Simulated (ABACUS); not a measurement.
## Geometry relaxation of Cu (part 3 of 3)

The same run, continued: Cu (Fm-3m, 1 atom in the cell); Kohn-Sham DFT of a periodic cell, r2SCAN, SG15 ONCV 1.2 PBE, no spin polarisation (ABACUS 3.10.1); cutoff 1442.2 eV, 8×8×8 k-mesh, fermi-dirac of 0.05 eV. The structure derives from an entry of the Crystallography Open Database.

Geometry of the input (Å; fractional positions):
```
0.0000  1.8075  1.8075
1.8075  0.0000  1.8075
1.8075  1.8075  0.0000
Cu 0.0000  0.0000  0.0000
```

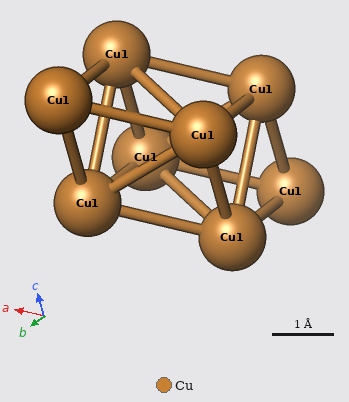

Figure 1. The geometry at step 2 of the log (ball-and-stick view of the cell of the calculation, seen at an oblique angle; atoms are numbered from 1 in the order of the input).

**Output, continued**
```
 Relaxation is not converged yet!
DIRECT COORDINATES
    atom                   x                   y                   z     mag                  vx                  vy                  vz
taud_Cu1            0.0000000000        0.0000000000        0.0000000000  0.0000        0.0000000000        0.0000000000        0.0000000000

                          Volume (Bohr^3) = 77.488196
                             Volume (A^3) = 11.482552

 Lattice vectors: (Cartesian coordinate: in unit of a_0)
            -0.000000           +1.790618           +1.790618
            +1.790618           +0.000000           +1.790618
            +1.790618           +1.790618           +0.000000
 Reciprocal vectors: (Cartesian coordinate: in unit of 2 pi/a_0)
            -0.279233           +0.279233           +0.279233
            +0.279233           -0.279233           +0.279233
            +0.279233           +0.279233           -0.279233

 -------------------------------------------
 STEP OF RELAXATION : 3
 -------------------------------------------

[... set-up of the moved cell ...]

 PW ALGORITHM --------------- ION=   3  ELEC=   1--------------------------------
 Notice: Threshold on eigenvalues was too large.
 hsover_error=0.190000 > DRHO=0.001045
 Origin diag ethr = 0.010000
 New diag ethr = 0.000006

 Density error is 0.001460182170
                          Error Threshold = 0.000005501903
----------------------------------------------------------
     Energy           Rydberg                 eV
----------------------------------------------------------
 E_KohnSham     -365.2367189134      -4969.3004960460
 E_Harris       -364.6537596068      -4961.3689277752
 E_Fermi        1.3120246722         17.8510114584
----------------------------------------------------------

[... 5 further cycles ...]
 PW ALGORITHM --------------- ION=   3  ELEC=   7--------------------------------

 Density error is 0.000000002453
                          Error Threshold = 0.000000000262
----------------------------------------------------------
     Energy           Rydberg                 eV
----------------------------------------------------------
 E_KohnSham     -365.2377683710      -4969.3147746503
 E_KS(sigma->0) -365.2375979473      -4969.3124559158
 E_Harris       -365.2380474716      -4969.3185720079
 E_band         -26.6249352425       -362.2508281786
 E_one_elec     -192.9566712866      -2625.3101966111
 E_Hartree      107.2853436275       1459.6919852217
 E_xc           -34.9969747033       -476.1582687264
 E_Ewald        -244.5691251611      -3327.5336570656
 E_entropy(-TS) -0.0003408476        -0.0046374689
 E_descf        0.0000000000         0.0000000000
 E_exx          0.0000000000         0.0000000000
 E_Fermi        1.3179763740         17.9319885162
----------------------------------------------------------

 charge density convergence is achieved
 final etot is -4969.31477465028 eV
 EFERMI = 17.93198851620 eV

 STATE ENERGY(eV) AND OCCUPATIONS    NSPIN == 1
[... levels at 8 further k points ...]

------------------------------------------------------------------------------------------
 TOTAL-FORCE (eV/Angstrom)
------------------------------------------------------------------------------------------
                       Cu1         0.0000000000         0.0000000000         0.0000000000
------------------------------------------------------------------------------------------

----------------------------------------------------------------
 TOTAL-STRESS (KBAR)
----------------------------------------------------------------
        -0.5746201706        -0.0000000000         0.0000000000
        -0.0000000000        -0.5746201706         0.0000000000
         0.0000000000         0.0000000000        -0.5746201706
----------------------------------------------------------------
 TOTAL-PRESSURE: -0.574620 KBAR

 Largest gradient in force is 0.000000 eV/A.
 Threshold is 0.010000 eV/A.

 Largest gradient in stress is 0.574620 kbar.
 Threshold is 0.500000 kbar.

 Relaxation is not converged yet!
DIRECT COORDINATES
    atom                   x                   y                   z     mag                  vx                  vy                  vz
taud_Cu1            0.0000000000        0.0000000000        0.0000000000  0.0000        0.0000000000        0.0000000000        0.0000000000

                          Volume (Bohr^3) = 77.487600
                             Volume (A^3) = 11.482464

 Lattice vectors: (Cartesian coordinate: in unit of a_0)
            +0.000000           +1.790614           +1.790614
            +1.790614           +0.000000           +1.790614
            +1.790614           +1.790614           +0.000000
 Reciprocal vectors: (Cartesian coordinate: in unit of 2 pi/a_0)
            -0.279234           +0.279234           +0.279234
            +0.279234           -0.279234           +0.279234
            +0.279234           +0.279234           -0.279234

 -------------------------------------------
 STEP OF RELAXATION : 4
 -------------------------------------------

[... set-up of the moved cell ...]

 PW ALGORITHM --------------- ION=   4  ELEC=   1--------------------------------
 Notice: Threshold on eigenvalues was too large.
 hsover_error=0.190000 > DRHO=0.000074
 Origin diag ethr = 0.010000
 New diag ethr = 0.000000

 Density error is 0.000073731397
                          Error Threshold = 0.000000388386
----------------------------------------------------------
     Energy           Rydberg                 eV
----------------------------------------------------------
 E_KohnSham     -365.2377353605      -4969.3143255186
 E_Harris       -365.3867515622      -4971.3417949564
 E_Fermi        1.3198681989         17.9577281137
----------------------------------------------------------

[... 4 further cycles ...]
 PW ALGORITHM --------------- ION=   4  ELEC=   6--------------------------------

 Density error is 0.000000000855
                          Error Threshold = 0.000000000141
----------------------------------------------------------
     Energy           Rydberg                 eV
----------------------------------------------------------
 E_KohnSham     -365.2377683709      -4969.3147746487
 E_KS(sigma->0) -365.2375979473      -4969.3124559167
 E_Harris       -365.2373858783      -4969.3095705694
 E_band         -26.6248872010       -362.2501745411
 E_one_elec     -192.9561417405      -2625.3029917659
 E_Hartree      107.2855184909       1459.6943643611
 E_xc           -34.9970516887       -476.1593161666
 E_Ewald        -244.5697525855      -3327.5421936132
 E_entropy(-TS) -0.0003408472        -0.0046374641
 E_descf        0.0000000000         0.0000000000
 E_exx          0.0000000000         0.0000000000
 E_Fermi        1.3179867502         17.9321296908
----------------------------------------------------------

 charge density convergence is achieved
 final etot is -4969.31477464870 eV
 EFERMI = 17.93212969077 eV

 STATE ENERGY(eV) AND OCCUPATIONS    NSPIN == 1
[... levels at 8 further k points ...]

------------------------------------------------------------------------------------------
 TOTAL-FORCE (eV/Angstrom)
------------------------------------------------------------------------------------------
                       Cu1         0.0000000000         0.0000000000         0.0000000000
------------------------------------------------------------------------------------------

----------------------------------------------------------------
 TOTAL-STRESS (KBAR)
----------------------------------------------------------------
         0.5538323689        -0.0000000000         0.0000000000
         0.0000000000         0.5538323689         0.0000000000
         0.0000000000         0.0000000000         0.5538323689
----------------------------------------------------------------
 TOTAL-PRESSURE: 0.553832 KBAR

 Largest gradient in force is 0.000000 eV/A.
 Threshold is 0.010000 eV/A.

 Largest gradient in stress is 0.553832 kbar.
 Threshold is 0.500000 kbar.

 Relaxation is not converged yet!
DIRECT COORDINATES
    atom                   x                   y                   z     mag                  vx                  vy                  vz
taud_Cu1            0.0000000000        0.0000000000        0.0000000000  0.0000        0.0000000000        0.0000000000        0.0000000000

                          Volume (Bohr^3) = 77.487892
                             Volume (A^3) = 11.482507

 Lattice vectors: (Cartesian coordinate: in unit of a_0)
            +0.000000           +1.790616           +1.790616
            +1.790616           +0.000000           +1.790616
            +1.790616           +1.790616           +0.000000
 Reciprocal vectors: (Cartesian coordinate: in unit of 2 pi/a_0)
            -0.279234           +0.279234           +0.279234
            +0.279234           -0.279234           +0.279234
            +0.279234           +0.279234           -0.279234

 -------------------------------------------
 STEP OF RELAXATION : 5
 -------------------------------------------

[... set-up of the moved cell ...]

 PW ALGORITHM --------------- ION=   5  ELEC=   1--------------------------------
 Notice: Threshold on eigenvalues was too large.
 hsover_error=0.190000 > DRHO=0.000000
 Origin diag ethr = 0.010000
 New diag ethr = 0.000000

 Density error is 0.000000019507
                          Error Threshold = 0.000000000100
----------------------------------------------------------
     Energy           Rydberg                 eV
----------------------------------------------------------
 E_KohnSham     -365.2377683623      -4969.3147745312
 E_Harris       -365.2402487212      -4969.3485215462
 E_Fermi        1.3180106075         17.9324542858
----------------------------------------------------------

 PW ALGORITHM --------------- ION=   5  ELEC=   2--------------------------------

 Density error is 0.000000022253
                          Error Threshold = 0.000000000103
----------------------------------------------------------
     Energy           Rydberg                 eV
----------------------------------------------------------
 E_KohnSham     -365.2377683675      -4969.3147746027
 E_Harris       -365.2350957041      -4969.2784111509
 E_Fermi        1.3179530693         17.9316714384
----------------------------------------------------------

 PW ALGORITHM --------------- ION=   5  ELEC=   3--------------------------------

 Density error is 0.000000000001
                          Error Threshold = 0.000000000103
----------------------------------------------------------
     Energy           Rydberg                 eV
----------------------------------------------------------
 E_KohnSham     -365.2377683714      -4969.3147746546
 E_KS(sigma->0) -365.2375979442      -4969.3124558740
 E_Harris       -365.2377610846      -4969.3146755131
 E_band         -26.6248699125       -362.2499393182
 E_one_elec     -192.9563796189      -2625.3062282676
 E_Hartree      107.2854043643       1459.6928115887
 E_xc           -34.9970076093       -476.1587164362
 E_Ewald        -244.5694446531      -3327.5380039784
 E_entropy(-TS) -0.0003408543        -0.0046375611
 E_descf        0.0000000000         0.0000000000
 E_exx          0.0000000000         0.0000000000
 E_Fermi        1.3179834886         17.9320853150
----------------------------------------------------------

 charge density convergence is achieved
 final etot is -4969.31477465457 eV
 EFERMI = 17.93208531496 eV

 STATE ENERGY(eV) AND OCCUPATIONS    NSPIN == 1
 1/8 kpoint (Cartesian) = 0.00000 0.00000 0.00000 (1459 pws)
       1     -98.306098       0.003906
       2     -54.535286       0.003906
       3     -54.535286       0.003906
       4     -54.535286       0.003906
       5       8.160995       0.003906
       6      14.706990       0.003906
       7      14.706990       0.003906
       8      14.706990       0.003906
       9      15.582351       0.003906
      10      15.582351       0.003906
      11      41.894347       0.000000
      12      45.081748       0.000000
      13      45.081748       0.000000
      14      45.081748       0.000000

 2/8 kpoint (Cartesian) = 0.03490 0.03490 0.03490 (1450 pws)
       1     -98.303715       0.031250
       2     -54.553064       0.031250
       3     -54.537925       0.031250
       4     -54.537925       0.031250
       5       8.758087       0.031250
       6      14.588399       0.031250
       7      14.806517       0.031250
       8      14.806517       0.031250
       9      15.551157       0.031250
      10      15.551157       0.031250
      11      38.035063       0.000000
      12      42.664376       0.000000
      13      43.720074       0.000000
      14      43.720074       0.000000

 3/8 kpoint (Cartesian) = 0.06981 0.06981 0.06981 (1462 pws)
       1     -98.297963       0.031250
       2     -54.595914       0.031250
       3     -54.544303       0.031250
       4     -54.544303       0.031250
       5      10.402161       0.031250
       6      14.438888       0.031250
       7      14.872294       0.031250
       8      14.872294       0.031250
       9      15.669933       0.031250
      10      15.669933       0.031250
      11      31.320760       0.000000
      12      41.800307       0.000000
      13      42.438137       0.000000
      14      42.438137       0.000000

 4/8 kpoint (Cartesian) = 0.10471 0.10471 0.10471 (1471 pws)
       1     -98.292208       0.031250
       2     -54.638572       0.031250
       3     -54.550685       0.031250
       4     -54.550685       0.031250
       5      12.144027       0.031250
       6      14.743293       0.031250
       7      14.743293       0.031250
       8      15.204700       0.031250
       9      16.013554       0.031250
      10      16.013554       0.031250
      11      25.449838       0.000000
      12      40.763496       0.000000
      13      41.868825       0.000000
      14      41.868825       0.000000

 5/8 kpoint (Cartesian) = 0.13962 0.13962 0.13962 (1476 pws)
       1     -98.289823       0.015625
       2     -54.656203       0.015625
       3     -54.553324       0.015625
       4     -54.553324       0.015625
       5      12.562864       0.015625
       6      14.669199       0.015625
       7      14.669199       0.015625
       8      16.186188       0.015625
       9      16.186188       0.015625
      10      16.924874       0.015625
      11      22.160202       0.000000
      12      40.316917       0.000000
      13      41.789353       0.000000
      14      41.789353       0.000000

 6/8 kpoint (Cartesian) = 0.00000 0.00000 0.06981 (1447 pws)
       1     -98.302922       0.023438
       2     -54.552493       0.023438
       3     -54.542031       0.023438
       4     -54.542031       0.023438
       5       8.954637       0.023438
       6      14.475020       0.023438
       7      14.896195       0.023438
       8      14.896195       0.023438
       9      15.381637       0.023438
      10      15.666108       0.023438
      11      40.041137       0.000000
      12      40.782723       0.000000
      13      40.782723       0.000000
      14      42.482423       0.000000

[... levels at 2 further k points ...]

------------------------------------------------------------------------------------------
 TOTAL-FORCE (eV/Angstrom)
------------------------------------------------------------------------------------------
                       Cu1         0.0000000000         0.0000000000         0.0000000000
------------------------------------------------------------------------------------------

----------------------------------------------------------------
 TOTAL-STRESS (KBAR)
----------------------------------------------------------------
         0.2175966042         0.0000000000        -0.0000000000
         0.0000000000         0.2175966042        -0.0000000000
         0.0000000000        -0.0000000000         0.2175966042
----------------------------------------------------------------
 TOTAL-PRESSURE: 0.217597 KBAR

 Largest gradient in force is 0.000000 eV/A.
 Threshold is 0.010000 eV/A.

 Largest gradient in stress is 0.217597 kbar.
 Threshold is 0.500000 kbar.

 Relaxation is converged!

 --------------------------------------------
 !FINAL_ETOT_IS -4969.3147746545728296 eV
 --------------------------------------------
```

**Trajectory as extended XYZ (Å, eV, eV/Å), 5 frames, from step=0 to step=4**
```
1
Lattice="0.0000 1.8075 1.8075 1.8075 0.0000 1.8075 1.8075 1.8075 0.0000" Properties=species:S:1:pos:R:3:forces:R:3 step=0 energy=-4969.31036 pressure_GPa=-4.14
Cu    0.0000    0.0000    0.0000    0.0000   0.0000   0.0000
1
Lattice="-0.0000 1.7799 1.7799 1.7799 0.0000 1.7799 1.7799 1.7799 0.0000" Properties=species:S:1:pos:R:3:forces:R:3 step=1 energy=-4969.31288 pressure_GPa=2.95
Cu    0.0000    0.0000    0.0000    0.0000   0.0000   0.0000
1
Lattice="-0.0000 1.7906 1.7906 1.7906 0.0000 1.7906 1.7906 1.7906 0.0000" Properties=species:S:1:pos:R:3:forces:R:3 step=2 energy=-4969.31477 pressure_GPa=-0.06
Cu    0.0000    0.0000    0.0000    0.0000   0.0000   0.0000
1
Lattice="0.0000 1.7906 1.7906 1.7906 0.0000 1.7906 1.7906 1.7906 0.0000" Properties=species:S:1:pos:R:3:forces:R:3 step=3 energy=-4969.31477 pressure_GPa=0.06
Cu    0.0000    0.0000    0.0000    0.0000   0.0000   0.0000
1
Lattice="0.0000 1.7906 1.7906 1.7906 0.0000 1.7906 1.7906 1.7906 0.0000" Properties=species:S:1:pos:R:3:forces:R:3 step=4 energy=-4969.31477 pressure_GPa=0.02
Cu    0.0000    0.0000    0.0000    0.0000   0.0000   0.0000
```

**Key numbers**

```json
{"quantity": "outcome", "value": "converged"}
{"quantity": "space group (tolerance 0.01 Å)", "value": "Fm-3m (225)"}
{"quantity": "electrons treated", "value": "19"}
{"quantity": "free energy", "value": "−4969.3148 eV"}
{"quantity": "Fermi energy", "value": "17.932 eV"}
{"quantity": "gap on the k-point mesh", "value": "none (metallic)"}
{"quantity": "pressure", "value": "0.02 GPa"}
{"quantity": "final volume", "value": "11.48 Å³"}
{"quantity": "largest force (length of the vector) at the end", "value": "under 0.001 eV/Å"}
{"quantity": "final cell", "value": "a = 2.532 Å, b = 2.532 Å, c = 2.532 Å, α = 60.00°, β = 60.00°, γ = 60.00°"}
{"quantity": "hardware", "value": "4 threads of Intel Xeon (Sapphire Rapids), 16 GiB of memory available, shared host"}
```
